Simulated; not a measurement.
CuO

The calculation's input:

```
crystal:
  lattice:
    - [2.8405840181, 0.0, 0.0]
    - [0.038544683, 2.8403655272, 0.0]
    - [0.0172589332, 0.017011833, 5.1063800938]
  atoms:
    - { symbol: Cu, position: [0.0, 0.5, 0.0] }
    - { symbol: Cu, position: [0.5, 0.0, 0.5] }
    - { symbol: O, position: [0.99842397, 0.00167178, 0.7498871] }
    - { symbol: O, position: [0.00157603, 0.99832822, 0.2501129] }
hamiltonian:
  xc: pbesol
  pseudopotentials: { kind: paw }
kpoints:
  mp_grid: { grid: [9, 9, 5] }
scf:
  occupations: { method: fermi_dirac, width: 0.05 }
output:
  forces: true
  stress: true
  eigenvalues: true
  write_density: true
  write_potential: true
  elf: true
  volumetric_format: npy
```

Command:

```sh
dft run input.yaml --threads 2 --pin off --max-ram 5632MiB --backend cpu --events-out ev --progress --plain --runs-dir out
```

Below, planes, directions and counts refer to the conventional cell (a = 4.04 Å, b = 3.99 Å, c = 5.11 Å, α = 90.00°, β = 90.27°, γ = 90.00°).

Space group C2/c (the run itself found P-1); a cell that goes back to a database of computed crystals (as listed there, or changed since), not necessarily the ambient phase; computed pressure about 5 GPa in this cell.

Theory: Kohn-Sham DFT of a periodic cell, PBEsol, built-in PAW.

Core electrons are frozen (PAW), and the valence fields are smoothed inside the atomic spheres.

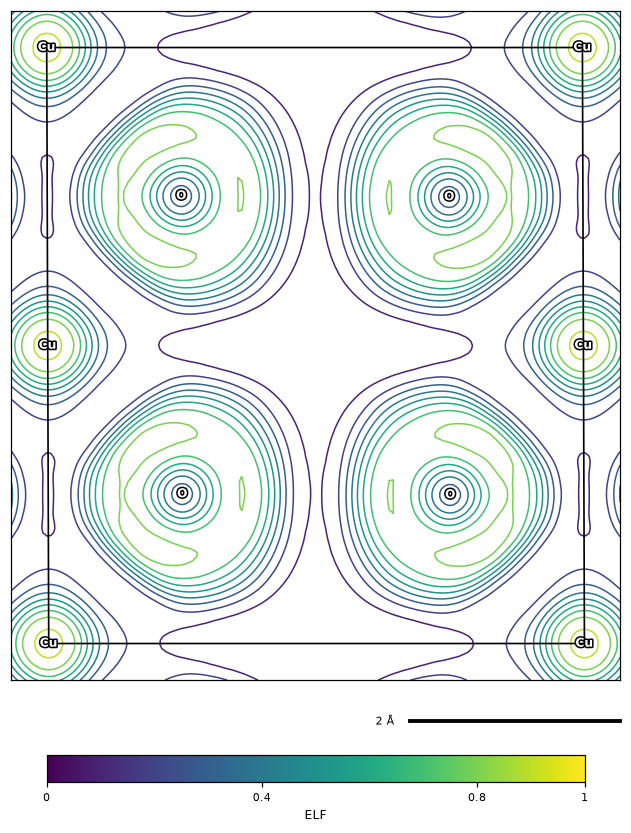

Figure 1. Electron localisation function on the (110) plane of the conventional cell.

Q: Describe what can be read from this map.

A: Atoms in the plane: Cu and O. Cu–O (1.91 Å): the ELF peaks at about 0.85 in the valence shell of O, 0.6 Å from its nucleus, and is about 0.20 at the midpoint (no shared electron pair shows on this line). The features right at Cu lie inside the PAW spheres, where the map follows smoothed inner orbitals and isn't to be read closely.

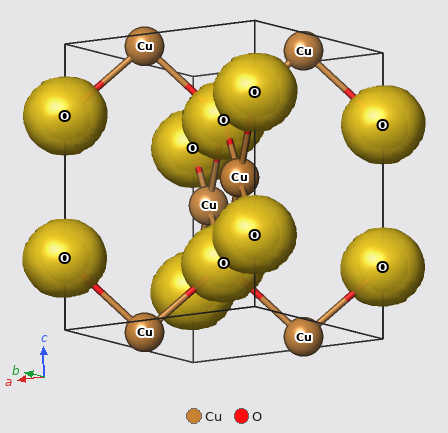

Figure 2. Isosurface of the electron localisation function at 0.75 (yellow), seen at an oblique angle. Core shells and regions of very low density are left out. Sticks mark near contacts.

Q: Identify the bonds, lone pairs and shells in this picture.

A: The ELF exceeds this value in four regions wrapped around O (the valence shell of each), counted in one cell of 8 atoms. Regions shared between cells count once.

Q: Does the calculation make it a metal, or give it a gap?

A: It has no gap at the Fermi level in this calculation; for some compounds with open d or f shells that is a failure of the functional, or of the magnetic order tried, and not a property.
